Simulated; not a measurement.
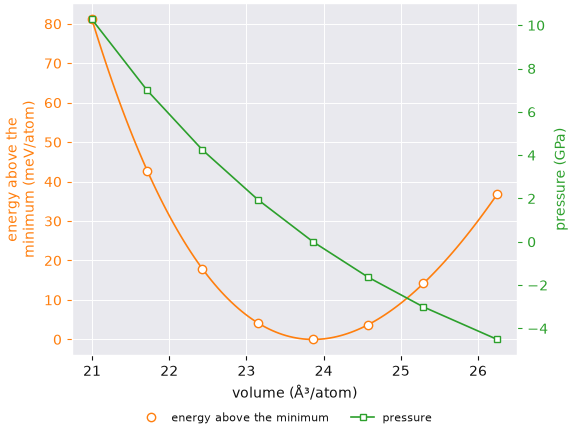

The picture above shows the energy above the minimum and pressure against volume for Ge, space group P6_3/mmc (No. 194).

Structure:
```
Ge
1.0
     4.05816    0.00000    0.00000
    -2.02908    3.51447    0.00000
     0.00000    0.00000    6.69253
Ge
4
Direct
  0.66667 0.33333 0.06279
  0.33333 0.66667 0.56279
  0.66667 0.33333 0.43721
  0.33333 0.66667 0.93721
```

Computed with an electronic-structure code: third-order Birch-Murnaghan fit to density functional energies at scaled volumes of the given relaxed cell, shape and atoms relaxed at each volume (as far as symmetry leaves them free); energies count from the fitted minimum; plane waves with PAW datasets, Γ-centred k mesh. Level: PBE, no spin polarisation.

```tsv
setting	value
wave cutoff	420 eV
k mesh	12×12×6
occupations	Gaussian
smearing width	0.1 eV
```

Question: What equilibrium volume and bulk modulus follow from the curve?

Answer: A third-order Birch–Murnaghan fit gives V0 = 23.86 Å³/atom, B0 = 59.3 GPa and B′ = 4.7.

Question: How does the pressure vary with volume?

Answer: It falls from 10.27 GPa at volume 20.999 Å³/atom to −4.51 GPa at 26.249 Å³/atom, and changes sign near 23.86 Å³/atom.

Limits of the calculation: a crossing between the sampled k points may be missed; the gap is small or closes, and spin-orbit coupling could change it.

Wall time of the runs with 4 atoms in the input, where recorded: PBE cell relaxation, 22 s; PBE fixed-volume relaxation (7 runs), 20 to 47 s each. They ran on one thread of Arm Neoverse V2. Launch command: `dft run input.yaml --threads 1 --pin off --max-ram 2560MiB --backend cpu --events-out ev --progress --plain --runs-dir out`. This isn't a like-for-like benchmark. The hosts were shared with other jobs. The program was a development build.
